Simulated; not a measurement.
Geometry relaxation, with input and output: PtSe2

PtSe2 (P-3m1, 3 atoms in the cell), computed with DFT r2SCAN + D4, scalar-relativistic, plane waves, PAW, no spin polarisation.

The structure derives from an entry of the Crystallography Open Database. It belongs to a series of runs on one base structure; here: volume 21.308 Å³/atom.

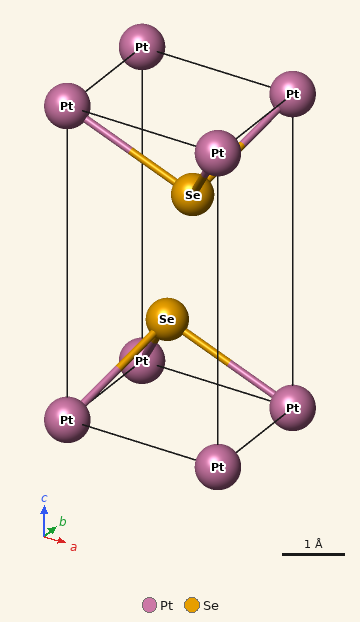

Figure 1. The structure as given in the input (ball-and-stick view of the cell of the calculation, seen slightly off an axis). An atom can appear more than once, as a periodic image. Near neighbours in the periodic cell (some may lie outside the picture): Pt has 6 Se at 2.51 Å; Se has 3 Pt at 2.51 Å.

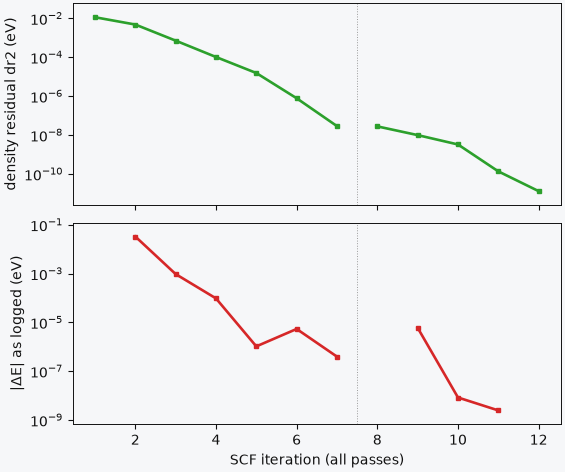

Figure 2. Convergence of the self-consistent field: density residual dr2 and size of the energy change against the SCF iteration. The dotted lines part the SCF passes of the relaxation: geometry steps, rejected trials and re-solves on a re-selected basis. The passes take 7 and 5 iterations.

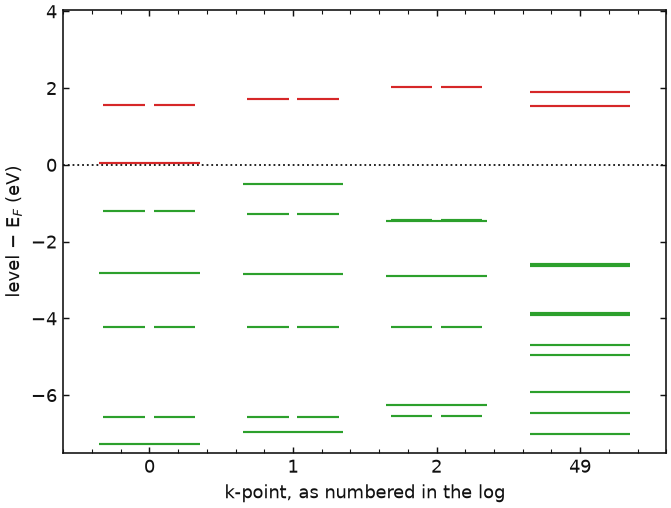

Figure 3. Kohn–Sham levels near the Fermi level (dotted) at the few k-points that the log prints; levels within 0.02 eV of each other stand side by side. The system is metallic on the full mesh.

These pictures come from the run below.

The input:
```yaml
crystal:
  lattice:
    - [3.7313385368, 1.0e-10, 0.0]
    - [-1.8656692685, 3.2314339629, 0.0]
    - [0.0, 0.0, 5.301596826]
  atoms:
    - { symbol: Pt, position: [0.0, 0.0, 0.0] }
    - { symbol: Se, position: [0.3333333333, 0.6666666667, 0.2446589124] }
    - { symbol: Se, position: [0.6666666667, 0.3333333333, 0.7553410876] }
basis:
  ecutwfc: 500
  ecutrho_ratio: 4
kpoints:
  mp_grid: { grid: [8, 8, 6] }
hamiltonian:
  xc: r2scan
  dispersion: d4
scf:
  occupations: { method: gaussian, width: 0.05 }
output:
  forces: true
  stress: true
  eigenvalues: true
relax:
  f_tol: 0.01
  max_steps: 40
  cell: { stress_tol: 0.1, fix: [volume] }
```

Run as:
```bash
dft run input.yaml --threads 4 --pin off --max-ram 8192MiB --backend cpu --events-out ev --progress --plain --runs-dir out
```

What the program printed:
```
Engine: dft, aarch64-unknown-linux-gnu
Pseudopotentials: kind: paw
Pseudopotential: Pt, paw, valence charge 18, recommended cutoff 500 eV (meta_gga), Pt.paw
Pseudopotential: Se, paw, valence charge 16, recommended cutoff 500 eV (meta_gga), Se.paw
Functional definition: r2SCAN
  parameter k0 = 0.174
  parameter k1 = 0.065
  parameter a1 = 4.9479
  exchange = r2scan_x(k0 = k0, k1 = k1, a1 = a1)
  correlation = r2scan_c
Crystal: 3 atoms, lattice volume = 63.924 Å³
Basis set: ecut = 500 eV, 1651 PW (Γ), exchange–correlation on 120×120×160 points (64 copies of the dense FFT grid, shifted against one another)
Bands: 30, of which v1, the nominal top of the filled ones, is band 25 counted from 1 (24 counted from 0)
Symmetry: 12 space group operations
Space group: P-3m1 (ITA 164), of the structure as read, at distance tolerance 4.0e-5 Å
k-points: 50 of 384
Non-local potential: Pt, projectors of the file, l = 0: 3, l = 1: 2, l = 2: 2, l = 3: 1
Non-local potential: Se, projectors of the file, l = 0: 2, l = 1: 2, l = 2: 3, l = 3: 1
PAW form: soft (Blöchl's): semilocal exchange-correlation on the pseudo side does not see the compensation charge
PAW frozen core: Pt, regenerated for the run's functional (the file was generated under x = pbe(κ = 0.804, μ = 0.2195149727645171), c = pbe(β = 0.06672455060314922))
PAW frozen core: Se, regenerated for the run's functional (the file was generated under x = pbe(κ = 0.804, μ = 0.2195149727645171), c = pbe(β = 0.06672455060314922))
PAW one-centre angular grid: Pt, 590 points (default); XC on 160 Gauss nodes
PAW one-centre angular grid: Se, 590 points (default); XC on 160 Gauss nodes
Initial density: superposition of atomic densities (neutral atoms: chi_scale 0, normalization atom), corrected by the library's trained network
Initial wavefunctions: pseudopotential atomic-orbital guess
Functional: x = r2scan, c = r2scan; τ floored in thin density (d = 2e-4 eV/Å³)
SCF iter   1: F=—  HF=-23494.860136 eV  |F-HF|=—  |Δ(HF+E_count)|=         —  Δρ=6.40e-3  dr2=1.13e-2  dr2_τ=5.67e-2  ethr=1.77e-3  ⟨swp⟩=6.1  Hψ=5870  notcnv=0
preconditioner: auto → Resta (q_TF=auto, 2.619 Å⁻¹)  ε∞=5.3  [insulator: Δε(μ)=0.192 eV  Ē_g=10.550 eV  σ=0.050 eV  W_gap=0.84  n_scr=22 (ndim 8)  ℏωp=21.8 eV  f_vac=0.054  D(μ)=0.23/eV (n_scr^D=0)  ε∞_Penn≈5.3]
SCF iter   2: F=—  HF=-23494.893112 eV  |F-HF|=—  |Δ(HF+E_count)|=   3.30e-2  Δρ=4.08e-3  dr2=4.76e-3  dr2_τ=3.63e-4  ethr=2.26e-5  ⟨swp⟩=2.0  Hψ=3158  notcnv=0  defer=45
SCF iter   3: F=—  HF=-23494.894063 eV  |F-HF|=—  |Δ(HF+E_count)|=   9.51e-4  Δρ=1.15e-3  dr2=7.08e-4  dr2_τ=9.13e-5  ethr=9.52e-6  ⟨swp⟩=2.1  Hψ=1672  notcnv=0  defer=45
SCF iter   4: F=—  HF=-23494.894159 eV  |F-HF|=—  |Δ(HF+E_count)|=   9.57e-5  Δρ=3.40e-4  dr2=1.02e-4  dr2_τ=2.00e-5  ethr=1.42e-6  ⟨swp⟩=2.0  Hψ=1998  notcnv=0  defer=45
SCF iter   5: F=—  HF=-23494.894160 eV  |F-HF|=—  |Δ(HF+E_count)|=   1.03e-6  Δρ=1.85e-4  dr2=1.53e-5  dr2_τ=1.23e-6  ethr=2.03e-7  ⟨swp⟩=2.3  Hψ=2182  notcnv=0  defer=45
SCF iter   6: F=—  HF=-23494.894165 eV  |F-HF|=—  |Δ(HF+E_count)|=   5.34e-6  Δρ=3.40e-5  dr2=7.72e-7  dr2_τ=5.51e-8  ethr=3.06e-8  ⟨swp⟩=3.0  Hψ=2508  notcnv=0  defer=45
SCF iter   7: F=-23494.894166 eV  HF=-23494.894165 eV  |F-HF|=1.08e-8  |Δ(HF+E_count)|=   3.91e-7  Δρ=7.08e-6  dr2=2.85e-8  dr2_τ=1.49e-9  ethr=2.00e-10  ⟨swp⟩=6.7  Hψ=6528  notcnv=0
SCF 1 converged in 7 iterations: F = -23494.894166 eV  dr2 = 2.85e-8
  greatest PAW one-centre occupation: 1.000 electrons in one spin orbital (limit 2), on the Pt atom at site 0 (counted from 0), in its partial waves of l = 0
relax step   1: F+E_penalty+E_count = -23494.89416551 eV  Δ(F+E_penalty+E_count) = +0.000e0 eV  max|allowed force component| = 1.402e-3 eV/Å  Δτ_max = 0.0000 Å  P = +0.038 GPa  Ω = 63.924 Å³  fix = [volume]  reactions: volume +0.038 GPa  (7 SCF iters, dr2 threshold 1.00e-7 eV, accepted)
Initial density: handed on by an earlier stage of this run
Initial wavefunctions: pseudopotential atomic-orbital guess (no wavefunctions were taken with the density)
iter 1 solved again at ethr=7.86e-8 eV; its pass at ethr=3.10e-3 eV (dr2=3.93e-5 eV) is discarded
SCF iter   1: F=—  HF=-23494.894160 eV  |F-HF|=—  |Δ(HF+E_count)|=         —  Δρ=7.04e-6  dr2=2.76e-8  dr2_τ=1.50e-9  ethr=7.86e-8  ⟨swp⟩=3.2  Hψ=10064  notcnv=0
preconditioner: auto → Resta (q_TF=auto, 2.619 Å⁻¹)  ε∞=5.3  [insulator: Δε(μ)=0.213 eV  Ē_g=10.538 eV  σ=0.050 eV  W_gap=0.85  n_scr=22 (ndim 8)  ℏωp=21.8 eV  f_vac=0.061  D(μ)=0.23/eV (n_scr^D=0)  ε∞_Penn≈5.3]
SCF iter   2: F=—  HF=-23494.894166 eV  |F-HF|=—  |Δ(HF+E_count)|=   5.96e-6  Δρ=4.34e-6  dr2=9.83e-9  dr2_τ=6.85e-10  ethr=5.51e-11  ⟨swp⟩=3.3  Hψ=2950  notcnv=0
SCF iter   3: F=—  HF=-23494.894166 eV  |F-HF|=—  |Δ(HF+E_count)|=   8.26e-9  Δρ=2.18e-6  dr2=3.24e-9  dr2_τ=2.65e-10  ethr=1.97e-11  ⟨swp⟩=2.0  Hψ=1903  notcnv=0
SCF iter   4: F=—  HF=-23494.894166 eV  |F-HF|=—  |Δ(HF+E_count)|=   2.44e-9  Δρ=4.25e-7  dr2=1.34e-10  dr2_τ=3.04e-11  ethr=6.49e-12  ⟨swp⟩=2.0  Hψ=2050  notcnv=0
SCF iter   5: F=-23494.894166 eV  HF=-23494.894166 eV  |F-HF|=1.82e-11  |Δ(HF+E_count)|=    0.00e0  Δρ=1.59e-7  dr2=1.29e-11  dr2_τ=4.91e-13  ethr=1.00e-12  ⟨swp⟩=4.0  Hψ=5053  notcnv=0
SCF 2 converged in 5 iterations: F = -23494.894166 eV  dr2 = 1.29e-11
relax step   2: F+E_penalty+E_count = -23494.89416551 eV  Δ(F+E_penalty+E_count) = -9.521e-9 eV  max|allowed force component| = 1.398e-3 eV/Å  Δτ_max = 0.0000 Å  P = +0.037 GPa  Ω = 63.924 Å³  fix = [volume]  reactions: volume +0.037 GPa  stress off target by 9.23e-2 GPa on what of the cell is left free  SCF on the basis re-selected at this cell (its energy is not comparable with the rows above)  (5 SCF iters)
basis re-selected at this cell: Δ(F+E_penalty+E_count) = -9.521e-9 eV, ΔP = -0.000 GPa vs the last step (what re-selecting the basis moved, of the pressure what is left beyond the Pulay correction that the steps carried, after the strain that the cell walked since its last selection, with what the two solves' SCF thresholds leave and, on support functions, any second-order correction that the steps lacked; it is no measure of the basis error at this ecutwfc). This SCF's stress stands 9.23e-2 GPa from its target on what of the cell is left free (relax.cell.stress_tol is 1.00e-1 GPa) and its largest allowed force component is 1.40e-3 eV/Å (relax.f_tol is 1.00e-2 eV/Å): within both
SCF converged after 5 iterations
Free energy (F): -23494.894166 eV
Harris-Foulkes:  -23494.894166 eV  (|F-HF|=1.82e-11)
Internal energy: -23494.893875 eV  (E = F + TS)
E sigma→0 (E₀):  -23494.894020 eV
Entropy (-TS):   -0.000290 eV (-0.097 meV/atom)
Fermi energy:    12.243533 eV
--- Per-component energies (eV) ---
  E_band       = -1047.331272
  E_kinetic    = 874.160876
  E_local      = -7093.590626  (includes V_loc(G=0)·N_el)
  E_nonlocal   = -987.866381
  E_hartree    = 3281.847349
  E_xc         = -446.758378
  E_vxc        = -549.338720  (∫ρ·V_xc dr)
  E_paw        = -13331.047062  (= ΣΔE_a)
  E_vpaw       = 113.578240  (= ΣTr[D̂ρ^β])
  E_aug_tail   = -0.000271  (compensation charges beyond the density's cutoff)
  E_vtau       = 32.030799  (kinetic-family band-sum trace: ∫τ·v_τ [+ j·A + Jᵃ·Aᵃ] dr)
  E_ewald      = -5787.377130
  E_disp       = -0.501217  (pairwise vdW)
  E_core_change = -3.761035  (= ΣΔE_core)
  E_smearing   = -0.000290  (= −TS)
  E_closure    = 0.000000  (closes the sum)
  Σ components = -23494.894166   (vs F -23494.894166, Δ=0.00e0)
--- Forces (eV/Å), atoms counted from 1 ---
  atom   1  Pt    -0.00000000     0.00000000     0.00000000
  atom   2  Se    -0.00000000    -0.00000000    -0.00139784
  atom   3  Se     0.00000000     0.00000000     0.00139784
  max |Σ_I F_I| component: 1.16e-18 eV/Å
--- Stress (GPa, compression-positive) ---
       -0.008673       0.000000       0.000000
        0.000000      -0.008673      -0.000000
        0.000000      -0.000000       0.129838
  P = ⅓ Tr σ = 0.0375 GPa (0.375 kbar)
--- Band table (eV; the first three rows and the last of 50) ---
  k-point 0: bands = ["-89.5133", "-43.1312", "-43.1312", "-43.0575", "-37.1828", "-37.1828", "-37.1807", "-37.1807", "-37.1588", "-37.1588", "-37.1548", "-37.1548", "-37.1458", "-37.1453", "-3.8309", "-1.2669", "4.9705", "5.6609", "5.6609", "8.0209", "8.0209", "9.4200", "11.0504", "11.0504", "12.2883", "13.8021", "13.8021", "16.4917", "16.7526", "19.9867"]
  k-point 1: bands = ["-89.5133", "-43.1312", "-43.1312", "-43.0575", "-37.1828", "-37.1828", "-37.1807", "-37.1807", "-37.1586", "-37.1586", "-37.1549", "-37.1549", "-37.1458", "-37.1453", "-3.7460", "-1.4613", "5.2835", "5.6703", "5.6703", "8.0158", "8.0158", "9.4098", "10.9620", "10.9620", "11.7442", "13.9590", "13.9590", "16.6510", "17.3088", "19.8974"]
  k-point 2: bands = ["-89.5133", "-43.1312", "-43.1312", "-43.0575", "-37.1827", "-37.1827", "-37.1808", "-37.1808", "-37.1582", "-37.1582", "-37.1553", "-37.1553", "-37.1458", "-37.1454", "-3.5327", "-1.8734", "5.6893", "5.6893", "5.9888", "8.0061", "8.0061", "9.3503", "10.7699", "10.8017", "10.8017", "14.2716", "14.2716", "17.0886", "18.2609", "19.6812"]
  k-point 49: bands = ["-89.5131", "-43.1403", "-43.1375", "-43.0565", "-37.1823", "-37.1820", "-37.1814", "-37.1807", "-37.1580", "-37.1567", "-37.1564", "-37.1562", "-37.1452", "-37.1451", "-1.9418", "-1.8231", "5.2229", "5.7821", "6.3313", "7.2823", "7.5518", "8.3278", "8.3885", "9.6082", "9.6710", "13.7775", "14.1291", "18.3230", "19.2165", "20.1714"]
--- Relaxed structure (1 steps of the walk, 1 accepted, 1 SCFs on fresh bases) ---
  F+E_penalty+E_count = -23494.89416551 eV   max|allowed force component| = 1.398e-3 eV/Å   (the final SCF, on the basis selected at the relaxed cell)
  cell:  # Å, volume = 63.9244 Å³
    - [3.731338536777682, 1.0773499238157135e-10, 0.0]
    - [-1.8656692684821423, 3.2314339629154607, 0.0]
    - [0.0, 0.0, 5.301596826]
  atoms:
    - { symbol: Pt, position: [0.0, 0.0, 0.0] }
    - { symbol: Se, position: [0.33333333333333326, 0.6666666666666666, 0.24465891240000004] }
    - { symbol: Se, position: [0.6666666666666667, 0.3333333333333333, 0.7553410876000001] }
```

Trajectory as extended XYZ (Å, eV, eV/Å), 2 frames, from step=1 to step=2:
```
3
Lattice="3.7313 0.0000 0.0000 -1.8657 3.2314 0.0000 0.0000 0.0000 5.3016" Properties=species:S:1:pos:R:3:forces:R:3 step=1 energy=-23494.89417 pressure_GPa=0.04
Pt    0.0000    0.0000    0.0000    0.0000   0.0000   0.0000
Se    0.0000    2.1543    1.2971    0.0000   0.0000  -0.0014
Se    1.8657    1.0771    4.0045    0.0000   0.0000   0.0014
3
Lattice="3.7313 0.0000 0.0000 -1.8657 3.2314 0.0000 0.0000 0.0000 5.3016" Properties=species:S:1:pos:R:3:forces:R:3 step=2 energy=-23494.89417 pressure_GPa=0.04
Pt    0.0000    0.0000    0.0000    0.0000   0.0000   0.0000
Se    0.0000    2.1543    1.2971    0.0000   0.0000  -0.0014
Se    1.8657    1.0771    4.0045    0.0000   0.0000   0.0014
```

Results in brief:

```csv
quantity,value
outcome,converged
space group (tolerance 0.01 Å),P-3m1 (164)
electrons treated,50
free energy,−23494.8942 eV
dispersion energy,−0.5012 eV
Fermi energy,12.244 eV
gap on the k-point mesh,none (metallic)
pressure,0.04 GPa
final volume,63.92 Å³
largest force (length of the vector) at the end,0.001 eV/Å
final cell,"a = 3.731 Å, b = 3.731 Å, c = 5.302 Å, α = 90.00°, β = 90.00°, γ = 120.00°"
hardware,"4 threads of Arm Neoverse V1, 24 GiB of memory available, shared host"
wall time,6.7 s (CPU time 25 s)
peak memory,0.6 GiB
```

Notes:

Spin–orbit coupling is left out, which matters for Pt.
